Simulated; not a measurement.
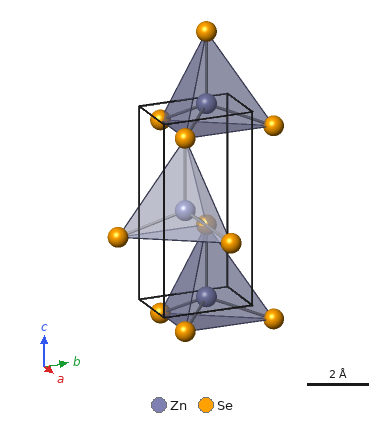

Crystal structure, polyhedral style, seen slightly off an axis. Lines trace the edges of the conventional unit cell. Some atoms of the next cells are drawn as well.

Cell dimensions are a = 3.94 Å, b = 3.94 Å, c = 6.49 Å, α = 90.00°, β = 90.00°, γ = 120.00°.

The composition is ZnSe.

### Which of the 230 space groups is it?

P6_3mc (No. 186), with Zn on 2b and Se on 2b.

### Which prototype does it follow?

Wurtzite.

### To which atoms is each Zn bonded?

Four Se in a tetrahedral arrangement at about 2.4 Å.

### In how many dimensions do the bonds extend?

The bonds build a three-dimensional framework.

### What polyhedra appear, and what do they share?

The polyhedra are ZnSe4 tetrahedra; they share corners.

Origin of the cell: a structure listed in the Materials Project. It was relaxed with DFT r2SCAN, scalar-relativistic, plane waves, PAW under a constraint or pressure on the cell, so some stress remains.

Cost: the run behind this (4 atoms in its input) took 59 s of wall time on one thread of Intel Xeon 6975P-C (Granite Rapids), with a peak memory of 0.62 GiB. The host was shared with other jobs. The program was a development build.
